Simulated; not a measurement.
System: fcc Rh, space group Fm-3m (No. 225), 1 atom in the primitive cell. The cell is scaled at fixed shape and fractional positions; at the middle volume, cubic a = 3.796 Å. Method: PBEsol, built-in PAW, no spin polarisation, no spin-orbit coupling, 12×12×12 k mesh, 420 eV cutoff, Fermi-Dirac smearing of 0.05 eV.

It is a metal. At 13.67 Å³/atom some levels near the Fermi level are X single above at +0.54 eV, Γ double below at −1.02 eV, W single below at −1.24 eV and Γ band bottom at −8.11 eV (named by k point, degeneracy and side).

How does each level move against the Fermi level from 12.85 Å³/atom to 14.49 Å³/atom?

X single above goes from +0.60 to +0.49 eV, Γ double below goes from −1.12 to −0.93 eV, W single below goes from −1.39 to −1.11 eV and Γ band bottom goes from −8.58 to −7.67 eV. The Fermi level lies 8.58 eV above the band bottom at the smallest volume and 7.67 eV at the largest, a power law of about V^−0.93.

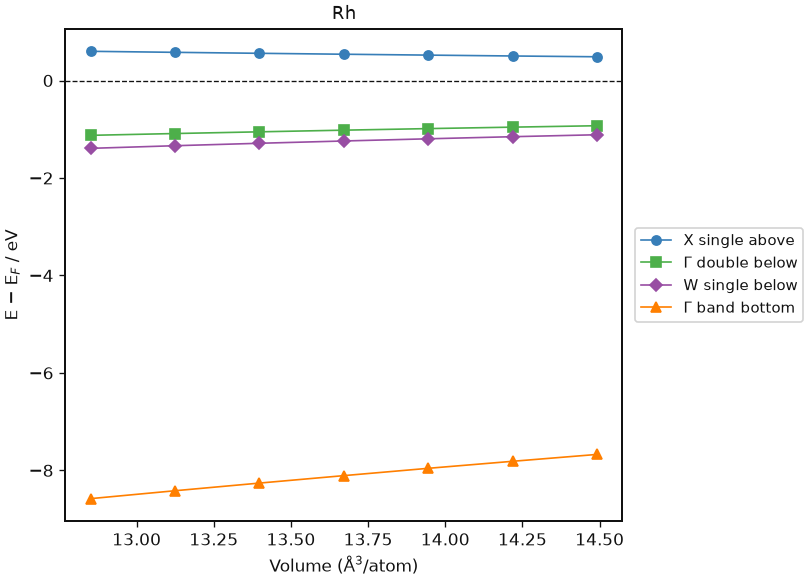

Levels at named k points against volume, from the Fermi level of each run. Each is named by its point, its degeneracy (spin aside) and its side of the Fermi level at the middle volume, where it is the nearest level on that side; the band bottom is the lowest valence level above the core-like shells.

```
       volume  X single above (eV)  Γ double below (eV)  W single below (eV)  Γ band bottom (eV)
12.85 Å³/atom                 0.60                −1.12                −1.39               −8.58
13.12 Å³/atom                 0.58                −1.09                −1.34               −8.42
13.40 Å³/atom                 0.56                −1.05                −1.29               −8.26
13.67 Å³/atom                 0.54                −1.02                −1.24               −8.11
13.94 Å³/atom                 0.52                −0.99                −1.20               −7.96
14.22 Å³/atom                 0.50                −0.96                −1.15               −7.81
14.49 Å³/atom                 0.49                −0.93                −1.11               −7.67
```

The PAW data sets were made with another functional. The Fermi level is that of this mesh and smearing. The pressure runs from 16 to −18 GPa along the series.

Wall-clock times: PBEsol band structure, 1.4 s on 2 threads of Arm Neoverse V1; PBEsol single point (6 runs), 1.4 to 2.8 s each on one thread of Intel Xeon at 2.3 GHz. Launch command of the longest: `dft run input.yaml --threads 1 --pin off --max-ram 3584MiB --backend cpu --events-out ev --progress --plain --runs-dir out`. This isn't a like-for-like benchmark. The hosts were shared, so the times are rough. The program was a development build.
